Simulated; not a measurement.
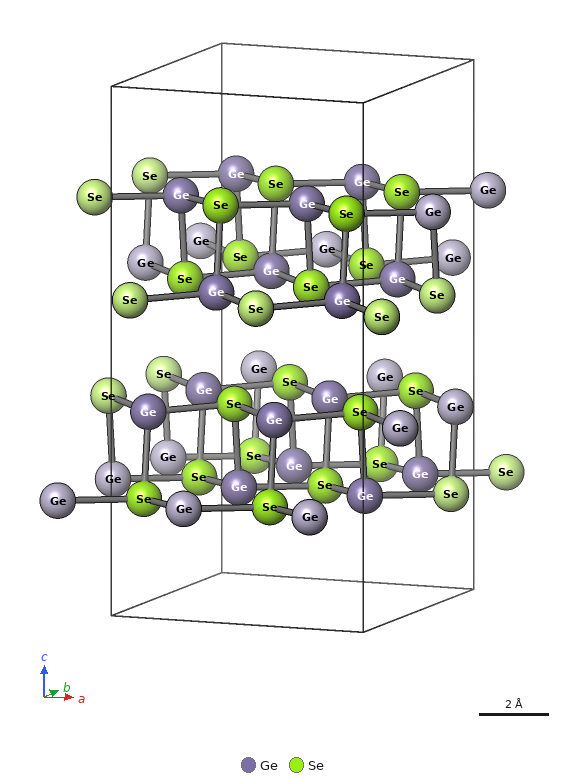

**Figure 1.** The structure as given in the input (ball-and-stick view of the 2 × 2 repeat of the cell, with the vacuum cut short, seen slightly off an axis; neighbours outside the cell are drawn fainter). An atom can appear more than once, as a periodic image. Near neighbours in the periodic cell (some may lie outside the picture): Ge has 3 Se at 2.54 to 2.66 Å; Se has 3 Ge at 2.54 to 2.66 Å.

**Single-point calculation of GeSe**

The run: single-point calculation of GeSe (slab, 8 atoms in the cell). Method and program: DFT PBE+D3(BJ), scalar-relativistic, plane waves, PAW, PAW set soft_1, no spin polarisation.

The structure derives from an entry of the Crystallography Open Database. Figures and captions count atoms from 1; the log counts them from 0 in places.

Input
```yaml
crystal:
  lattice:
    - [3.9628573026, 0.0, 0.0]
    - [0.0, 4.2334888203, 0.0]
    - [0.0, 0.0, 22.7020382474]
  atoms:
    - { symbol: Ge, position: [0.75, 0.5989648969, 0.2021365096] }
    - { symbol: Se, position: [0.25, 0.0174857355, 0.1982200872] }
    - { symbol: Se, position: [0.75, 0.5174857355, 0.3127921399] }
    - { symbol: Ge, position: [0.25, 0.0989648969, 0.3088757175] }
    - { symbol: Ge, position: [0.75, 0.186006574, 0.4669153395] }
    - { symbol: Se, position: [1.25, 0.7674857355, 0.4629989171] }
    - { symbol: Se, position: [0.75, 0.2674857355, 0.5775709698] }
    - { symbol: Ge, position: [1.25, 0.686006574, 0.5736545474] }
basis:
  ecutwfc: 420
kpoints:
  mp_grid: { grid: [7, 6, 1] }
hamiltonian:
  xc: pbe
  pseudopotentials: { kind: paw, paw: { folder: soft_1 } }
  dispersion: d3bj
scf:
  occupations: { method: gaussian, width: 0.05 }
output:
  forces: true
  eigenvalues: true
  write_density: true
  write_potential: true
  elf: true
  volumetric_format: npy
efield:
  axis: 3
  dipole_correction: true
  ramp_width: 0.04
```

Run on 2 threads of Arm Neoverse N1, 98 GiB of memory available, shared host.

Command:
```bash
dft run input.yaml --threads 2 --pin off --max-ram 6144MiB --backend cpu --events-out ev --progress --plain --runs-dir out
```

Log
```
Engine: dft, aarch64-unknown-linux-gnu
Pseudopotentials: kind: paw
Pseudopotential: Ge, paw, valence charge 14, recommended cutoff 420 eV (normal), [file]
Pseudopotential: Se, paw, valence charge 16, recommended cutoff 420 eV (normal), [file]
Functional definition: PBE
  parameter kappa = 0.804
  parameter beta = 0.06672455060314922
  exchange = pbe_x(kappa = kappa, mu = beta*pi^2/3)
  correlation = pbe_c(beta = beta)
Crystal: 8 atoms, lattice volume = 380.866 Å³
Basis set: ecut = 420 eV, 7421 PW (Γ), exchange–correlation on 54×60×320 points (8 copies of the dense FFT grid, shifted against one another)
Bands: 72, of which v1, the nominal top of the filled ones, is band 60 counted from 1 (59 counted from 0)
Symmetry: 2 space group operations
k-points: 16 of 42 (time reversal used)
Non-local potential: Ge, projectors of the file, l = 0: 2, l = 1: 2, l = 2: 3, l = 3: 1
Non-local potential: Se, projectors of the file, l = 0: 2, l = 1: 2, l = 2: 3, l = 3: 1
PAW form: soft (Blöchl's): semilocal exchange-correlation on the pseudo side does not see the compensation charge
PAW one-centre angular grid: Ge, 590 points (default); XC on 64 Gauss nodes
PAW one-centre angular grid: Se, 590 points (default); XC on 64 Gauss nodes
Initial density: superposition of atomic densities (neutral atoms: chi_scale 0, normalization atom)
Initial wavefunctions: pseudopotential atomic-orbital guess
Functional: x = pbe(κ = 0.804, μ = 0.2195149727645171), c = pbe(β = 0.06672455060314922)
iter 1 solved again at ethr=1.53e-3 eV; its pass at ethr=3.10e-3 eV (dr2=1.83e0 eV) is discarded
SCF iter   1: F=—  HF=-39060.663172 eV  |F-HF|=—  |Δ(HF+E_count)|=         —  Δρ=1.77e-2  dr2=1.84e0  ethr=1.53e-3  p=0.000 e·Å  D=2.17e-6 V/Å  ΔV_dip=-0.00 eV  dr2_dipole=7.87e-11  V_vac-E_F(+/−)=5.16/5.16 eV  ⟨swp⟩=1.2  Hψ=5710  notcnv=0
efield: sawtooth ramp at fractional position 0.8679 (placed from the atoms, in the widest stretch of the axis that holds none; the zero of the levels goes with the place), width 0.0400; the density the first Hamiltonian is built on has a dipole p = 0.000 e·Å; the dipole correction subtracts the counter field D = 2.17e-6 V/Å, which shifts the + side's vacuum level by -0.00 eV against the − side's; the planar-averaged density in the ramp window peaks in size at 7.0e-6 e/Å³
preconditioner: auto → Resta (q_TF=auto, 2.251 Å⁻¹)  ε∞=2.7  [insulator: Δε(μ)=1.346 eV  Ē_g=9.147 eV  σ=0.050 eV  W_gap=1.00  n_scr=84 (ndim 8)  ℏωp=12.0 eV  f_vac=0.468  D(μ)=0.00/eV (n_scr^D=0)  ε∞_Penn≈2.7  vacuum switching on, ρ_ref=6.1e-3 e/Å³]
SCF iter   2: F=—  HF=-39060.255676 eV  |F-HF|=—  |Δ(HF+E_count)|=   4.07e-1  Δρ=8.45e-3  dr2=2.49e-1  ethr=1.53e-3  p=-0.000 e·Å  D=-4.31e-6 V/Å  ΔV_dip=0.00 eV  dr2_dipole=3.94e-9  V_vac-E_F(+/−)=4.65/4.65 eV  ⟨swp⟩=3.0  Hψ=1801  notcnv=0  defer=8
SCF iter   3: F=—  HF=-39060.240793 eV  |F-HF|=—  |Δ(HF+E_count)|=   1.49e-2  Δρ=3.39e-3  dr2=8.12e-2  ethr=2.08e-4  p=0.000 e·Å  D=1.03e-5 V/Å  ΔV_dip=-0.00 eV  dr2_dipole=1.21e-8  V_vac-E_F(+/−)=4.44/4.44 eV  ⟨swp⟩=2.2  Hψ=2289  notcnv=0  defer=98
SCF iter   4: F=—  HF=-39060.245666 eV  |F-HF|=—  |Δ(HF+E_count)|=   4.87e-3  Δρ=1.66e-3  dr2=7.63e-2  ethr=6.77e-5  p=-0.000 e·Å  D=-1.27e-5 V/Å  ΔV_dip=0.00 eV  dr2_dipole=3.12e-8  V_vac-E_F(+/−)=4.11/4.11 eV  ⟨swp⟩=2.1  Hψ=1314  notcnv=0  defer=98
SCF iter   5: F=—  HF=-39060.239846 eV  |F-HF|=—  |Δ(HF+E_count)|=   5.82e-3  Δρ=5.65e-4  dr2=2.57e-3  ethr=6.36e-5  p=0.000 e·Å  D=4.93e-6 V/Å  ΔV_dip=-0.00 eV  dr2_dipole=1.59e-9  V_vac-E_F(+/−)=4.15/4.15 eV  ⟨swp⟩=2.0  Hψ=1299  notcnv=0  defer=98
SCF iter   6: F=—  HF=-39060.240334 eV  |F-HF|=—  |Δ(HF+E_count)|=   4.88e-4  Δρ=2.08e-4  dr2=1.96e-4  ethr=2.14e-6  p=-0.000 e·Å  D=-1.33e-6 V/Å  ΔV_dip=0.00 eV  dr2_dipole=9.26e-10  V_vac-E_F(+/−)=4.10/4.10 eV  ⟨swp⟩=2.0  Hψ=1265  notcnv=0  defer=98
SCF iter   7: F=—  HF=-39060.240501 eV  |F-HF|=—  |Δ(HF+E_count)|=   1.67e-4  Δρ=5.57e-5  dr2=1.37e-5  ethr=1.64e-7  p=0.000 e·Å  D=1.42e-5 V/Å  ΔV_dip=-0.00 eV  dr2_dipole=2.49e-8  V_vac-E_F(+/−)=4.08/4.08 eV  ⟨swp⟩=2.0  Hψ=2014  notcnv=0  defer=98
SCF iter   8: F=—  HF=-39060.240509 eV  |F-HF|=—  |Δ(HF+E_count)|=   8.77e-6  Δρ=2.05e-5  dr2=1.22e-6  ethr=1.14e-8  p=-0.000 e·Å  D=-1.42e-5 V/Å  ΔV_dip=0.00 eV  dr2_dipole=3.28e-8  V_vac-E_F(+/−)=4.07/4.07 eV  ⟨swp⟩=2.0  Hψ=2112  notcnv=0  defer=98
SCF iter   9: F=—  HF=-39060.240511 eV  |F-HF|=—  |Δ(HF+E_count)|=   1.43e-6  Δρ=6.12e-6  dr2=6.53e-7  ethr=1.02e-9  p=0.000 e·Å  D=5.41e-5 V/Å  ΔV_dip=-0.00 eV  dr2_dipole=4.00e-7  V_vac-E_F(+/−)=4.07/4.07 eV  ⟨swp⟩=2.0  Hψ=1918  notcnv=0  defer=98
SCF iter  10: F=—  HF=-39060.240511 eV  |F-HF|=—  |Δ(HF+E_count)|=   9.38e-8  Δρ=5.69e-6  dr2=9.82e-7  ethr=5.44e-10  p=-0.000 e·Å  D=-6.89e-5 V/Å  ΔV_dip=0.00 eV  dr2_dipole=6.93e-7  V_vac-E_F(+/−)=4.07/4.07 eV  ⟨swp⟩=2.0  Hψ=1982  notcnv=0  defer=98
SCF iter  11: F=-39060.240511 eV  HF=-39060.240511 eV  |F-HF|=2.50e-9  |Δ(HF+E_count)|=   1.11e-7  Δρ=1.57e-6  dr2=1.34e-8  ethr=8.33e-11  p=-0.000 e·Å  D=-4.47e-6 V/Å  ΔV_dip=0.00 eV  dr2_dipole=4.46e-9  V_vac-E_F(+/−)=4.07/4.07 eV  ⟨swp⟩=13.1  Hψ=8154  notcnv=0
WARN: dispersion: an atom stands within reach of a switch of its C6 between two reference coordination numbers of its element: through that C6 alone, e_disp changes by 0.025 eV or more while the distances to its neighbours run over a stretch of 0.05 Å that contains this geometry (sites counted from 0 in the run's list of atoms or, in a supercell that it derives, in that cell's: here a list of 8) — site 3 (Ge): coordination number 3.235 (about 3.00 to 3.47 with every neighbour 0.05 Å farther or nearer), switch near 3.408 between the references 2.919 (weight 0.79) and 3.897 (weight 0.20), e_disp changing by some 0.03 eV; site 4 (Ge): coordination number 3.235 (about 3.00 to 3.47 with every neighbour 0.05 Å farther or nearer), switch near 3.408 between the references 2.919 (weight 0.79) and 3.897 (weight 0.20), e_disp changing by some 0.03 eV; some 0.06 eV in sum. This is how the published method behaves, and the energy and the forces stay consistent. Where you compare this geometry's total energy with another's, compare their components.e_disp too, and, where the geometries are yours to choose, keep both on one side of the switch, which a site's coordination number tells: a relaxation that ends in reach of it can search the other side under relax.adjacent_minimum: search, except where no move that the cell, the constraints and the symmetry allow carries the atom there
SCF 1 converged in 11 iterations: F = -39060.240511 eV  dr2 = 1.34e-8
  greatest PAW one-centre occupation: 1.000 electrons in one spin orbital (limit 2), on the Se atom at site 2 (counted from 0), in its partial waves of l = 2
```

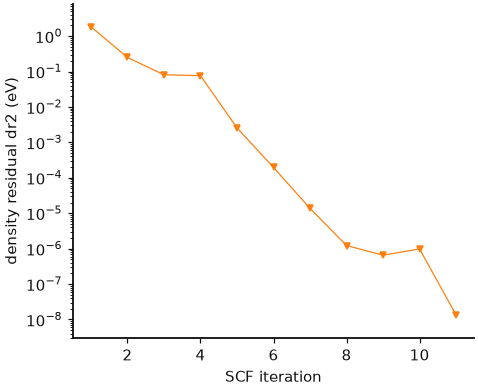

**Figure 2.** Convergence of the self-consistent field: density residual dr2 against the SCF iteration. The residual falls almost steadily, with no more than small rises.

```
SCF converged after 11 iterations
Free energy (F): -39060.240511 eV
Harris-Foulkes:  -39060.240511 eV  (|F-HF|=2.50e-9)
Internal energy: -39060.240511 eV  (E = F + TS)
E sigma→0 (E₀):  -39060.240511 eV
Fermi energy:    2.173726 eV
Dipole field:    D = 0.000061 V/Å  (p = 0.000128 e·Å, saw-weighted, corrected)
Work function:   Φ+ = 4.0721 eV   Φ− = 4.0735 eV
Levels:          The Fermi level and band energies are counted from a zero that moves with the ramp; work functions are not
--- Per-component energies (eV) ---
  E_band       = -2904.616476
  E_kinetic    = 803.813985
  E_local      = -93097.506076  (includes V_loc(G=0)·N_el)
  E_nonlocal   = -567.773525
  E_hartree    = 46223.913640
  E_xc         = -627.272494
  E_vxc        = -620.487027  (∫ρ·V_xc dr)
  E_paw        = -16546.548102  (= ΣΔE_a)
  E_vpaw       = -1870.491197  (= ΣTr[D̂ρ^β])
  E_aug_tail   = -0.001493  (compensation charges beyond the density's cutoff)
  E_efield     = 0.000000  (sawtooth field / dipole correction)
  E_vefield    = 0.000000  (∫n·V_field dr)
  E_ewald      = 24753.395908
  E_disp       = -2.262354  (pairwise vdW)
  E_smearing   = -0.000000  (= −TS)
  E_closure    = 0.000000  (closes the sum)
  Σ components = -39060.240511   (vs F -39060.240511, Δ=0.00e0)
--- Forces (eV/Å), atoms counted from 1 ---
  atom   1  Ge     0.00000000     0.00804492    -0.01432222
  atom   2  Se     0.00000000    -0.01845126    -0.03288683
  atom   3  Se     0.00000000     0.02914263     0.08048529
  atom   4  Ge     0.00000000    -0.00830488     0.14144003
  atom   5  Ge     0.00000000     0.00830345    -0.14138490
  atom   6  Se     0.00000000    -0.02912970    -0.08054017
  atom   7  Se     0.00000000     0.01844213     0.03283135
  atom   8  Ge     0.00000000    -0.00804682     0.01436543
  max |Σ_I F_I| component: 1.20e-5 eV/Å
--- Band table (eV; the first three rows and the last of 16) ---
  k-point 0: bands = ["-45.8641", "-45.8641", "-45.8638", "-45.8638", "-45.8432", "-45.8432", "-45.8403", "-45.8402", "-45.8397", "-45.8396", "-45.8381", "-45.8380", "-45.8316", "-45.8315", "-45.8172", "-45.8171", "-45.8132", "-45.8131", "-45.8058", "-45.8056", "-22.8703", "-22.8701", "-22.8700", "-22.8699", "-22.8554", "-22.8554", "-22.8553", "-22.8553", "-22.8502", "-22.8493", "-22.8383", "-22.8373", "-22.8320", "-22.8319", "-22.8313", "-22.8307", "-22.8220", "-22.8218", "-22.8147", "-22.8146", "-12.4765", "-12.3967", "-11.1257", "-11.0027", "-5.6942", "-5.5459", "-4.2417", "-4.2327", "-2.5925", "-1.9020", "-1.7903", "-1.6701", "-1.6119", "-1.5154", "-0.2362", "-0.2316", "-0.1698", "-0.0848", "0.9689", "0.9806", "2.9541", "4.1512", "4.5156", "4.5585", "5.2086", "5.2651", "5.8037", "5.9066", "5.9231", "6.4382", "6.8198", "7.0543"]
  k-point 1: bands = ["-45.8641", "-45.8641", "-45.8638", "-45.8638", "-45.8432", "-45.8432", "-45.8403", "-45.8402", "-45.8397", "-45.8396", "-45.8381", "-45.8380", "-45.8316", "-45.8315", "-45.8172", "-45.8171", "-45.8132", "-45.8131", "-45.8058", "-45.8057", "-22.8704", "-22.8702", "-22.8701", "-22.8697", "-22.8560", "-22.8559", "-22.8552", "-22.8551", "-22.8494", "-22.8484", "-22.8381", "-22.8371", "-22.8319", "-22.8318", "-22.8312", "-22.8307", "-22.8220", "-22.8219", "-22.8149", "-22.8148", "-12.3369", "-12.2607", "-11.1085", "-11.0033", "-6.0911", "-5.9371", "-4.7987", "-4.6790", "-2.5596", "-1.7965", "-1.4271", "-1.3646", "-1.3338", "-1.2237", "-0.1361", "-0.0005", "0.3781", "0.3938", "0.7642", "0.8939", "2.9807", "4.2182", "4.4913", "4.5684", "4.7776", "4.8192", "5.0026", "5.0860", "6.1147", "6.2069", "6.3506", "6.3582"]
  k-point 2: bands = ["-45.8641", "-45.8641", "-45.8638", "-45.8638", "-45.8432", "-45.8432", "-45.8403", "-45.8402", "-45.8397", "-45.8396", "-45.8381", "-45.8380", "-45.8316", "-45.8315", "-45.8172", "-45.8170", "-45.8132", "-45.8131", "-45.8058", "-45.8057", "-22.8711", "-22.8709", "-22.8695", "-22.8691", "-22.8570", "-22.8569", "-22.8549", "-22.8548", "-22.8477", "-22.8466", "-22.8377", "-22.8367", "-22.8318", "-22.8315", "-22.8308", "-22.8304", "-22.8222", "-22.8221", "-22.8155", "-22.8154", "-11.9571", "-11.8936", "-11.1620", "-11.1045", "-6.6188", "-6.4425", "-5.8063", "-5.6237", "-2.1435", "-1.4021", "-0.9168", "-0.8377", "-0.8074", "-0.4496", "0.0033", "0.0775", "0.2885", "0.6143", "1.5118", "1.5912", "3.1167", "3.1600", "3.3317", "3.9487", "4.0278", "4.3631", "4.5123", "4.6565", "4.7968", "4.9709", "5.2800", "6.2567"]
  k-point 15: bands = ["-45.8642", "-45.8642", "-45.8636", "-45.8635", "-45.8431", "-45.8431", "-45.8404", "-45.8403", "-45.8395", "-45.8393", "-45.8381", "-45.8381", "-45.8315", "-45.8315", "-45.8171", "-45.8170", "-45.8133", "-45.8132", "-45.8057", "-45.8056", "-22.8762", "-22.8761", "-22.8653", "-22.8652", "-22.8613", "-22.8612", "-22.8504", "-22.8502", "-22.8457", "-22.8455", "-22.8399", "-22.8397", "-22.8306", "-22.8304", "-22.8296", "-22.8295", "-22.8227", "-22.8226", "-22.8139", "-22.8138", "-11.0290", "-11.0098", "-10.9939", "-10.9932", "-6.0029", "-5.9499", "-5.8871", "-5.8533", "-3.3566", "-3.2866", "-3.2266", "-3.1781", "-2.0000", "-1.9671", "-1.8794", "-1.8073", "-0.4232", "-0.3786", "0.0637", "0.1124", "4.3808", "4.5602", "5.1118", "5.3124", "6.6628", "6.7448", "6.9449", "6.9450", "7.0502", "7.1195", "7.1989", "7.2879"]
```

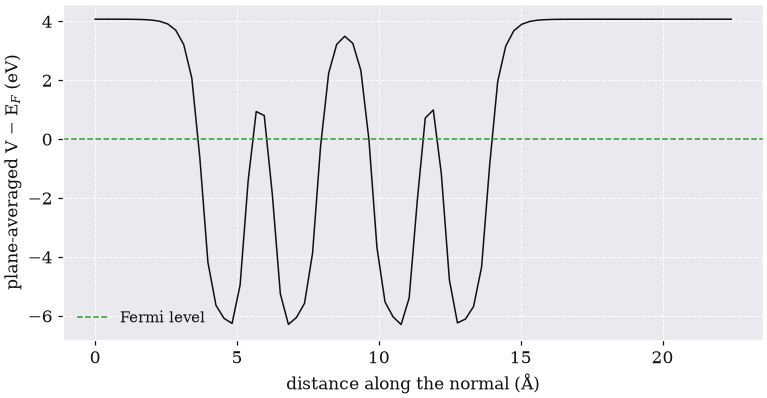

**Figure 3.** Plane average of the electrostatic potential energy of an electron across the cell, from the Fermi level. The vacuum level lies 4.07 eV above the Fermi level.

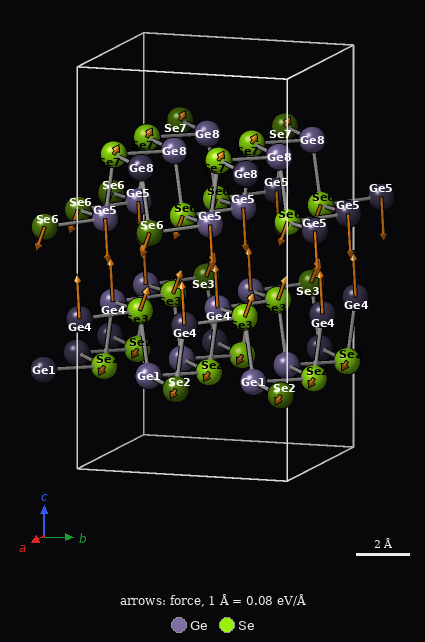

**Figure 4.** Forces on the atoms as orange arrows (ball-and-stick view of the 2 × 2 repeat of the cell, with the vacuum cut short, seen slightly off an axis; neighbours outside the cell are drawn fainter; atoms are numbered from 1 in the order of the input). The largest act on Ge4, Ge5 (0.14 eV/Å); Se3, Se6 (0.09 eV/Å). The geometry is not a stationary point of this energy.

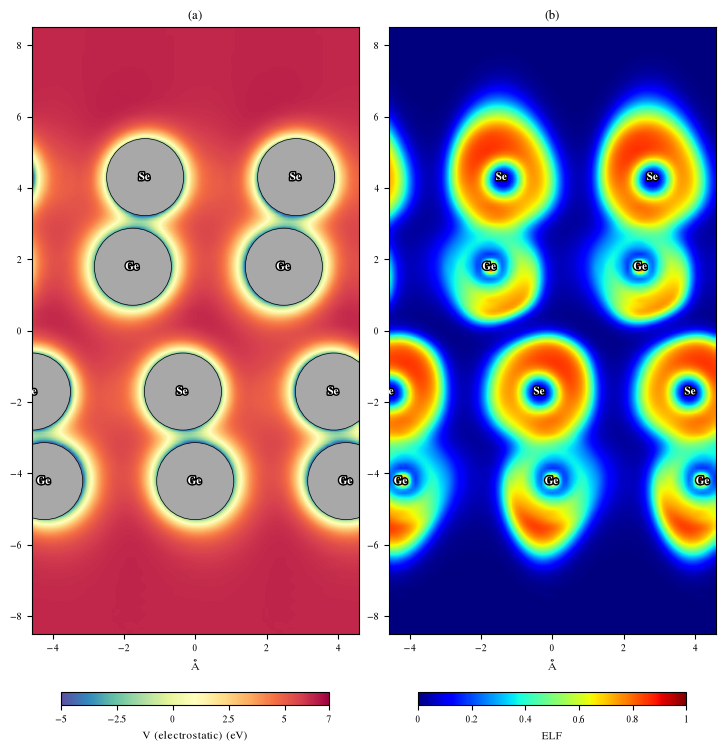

**Figure 5.** (a) electrostatic potential energy of an electron; (b) ELF on the (100) plane of the calculation cell, a cut from vacuum to vacuum. Grey discs, where drawn, cover atomic cores. Atoms in the plane: Ge and Se. Ge–Se (2.54 Å): the ELF is about 0.70 at the midpoint. The strong features right at Ge lie inside the PAW spheres (semicore, d or f shells) and say nothing about bonding. The fields are those of the smooth PAW valence density.

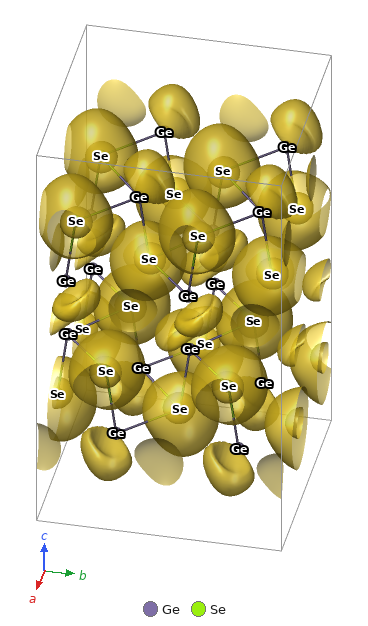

**Figure 6.** Isosurface of the ELF at 0.6 (yellow), seen at an oblique angle. Only the valence region is drawn (cores and ρ < 0.01 e/Å³ removed). Sticks mark near contacts. Values along the shortest contacts: Ge–Se (2.54 Å): the ELF is about 0.70 at the midpoint. Ge–Se (2.66 Å): the ELF is about 0.60 at the midpoint.

Key numbers

```tsv
quantity	value
outcome	converged
electrons treated	120
free energy	−39060.2405 eV
work function, top face	4.07 eV
work function, bottom face	4.07 eV
Fermi energy	2.174 eV
gap on the k-point mesh	1.17 eV
work function (upper face)	4.07 eV
largest force (length of the vector)	0.142 eV/Å
wall time	64 s (CPU time 2.1 min)
peak memory	0.76 GiB
```
